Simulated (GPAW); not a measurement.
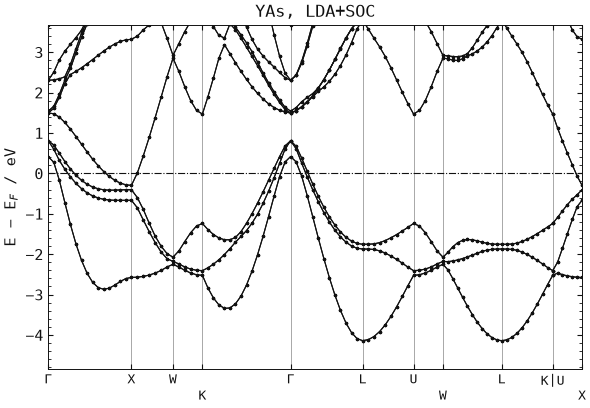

Band structure. Energies are counted from the Fermi level.

**Which Bravais lattice do the labels of the path belong to?**

A face-centred cubic lattice: the path Γ–X–W–K–Γ–L–U–W–L–K|U–X runs through the special points of its Brillouin zone.

System: rocksalt YAs, space group Fm-3m (No. 225), 2 atoms in the primitive cell; cubic a = 5.810 Å.

Method: LDA, the program's PAW data sets (release 1.2.1) made for this functional, spin-orbit coupling, no magnetisation, 6×6×6 k mesh, 600 eV cutoff, Fermi-Dirac smearing of 0.05 eV (GPAW 26.7.0).

**Metal, semiconductor or insulator?**

A metal: 8 spinor bands cross the Fermi level along this path (the two partners of a degenerate pair count as two).

**Which levels at U lie nearest to the Fermi level?**

At U the nearest levels lie 1.24 eV below and 1.47 eV above the Fermi level.

**On which lines of the path do bands cross the Fermi level?**

Bands cross the Fermi level on Γ–X, X–W, K–Γ, Γ–L and U–X, and not on W–K, L–U, U–W, W–L and L–K.

Spin-orbit coupling was added after a scalar SCF, so levels and gaps hold it while energy, forces, pressure and moments don't. This program's spin-orbit splittings come out too wide for heavy elements. The k mesh is thin for a metal, so its Fermi level is uncertain by some hundredths of an eV. The cell is at −5 GPa in this functional. Bands are joined in order of energy, so crossings between the computed points show as kinks or gaps.

Time and hardware: the LDA band structure behind this (2 atoms in its input) needed 45 s of wall time on one thread of Arm Neoverse V1. The host was shared with other jobs.
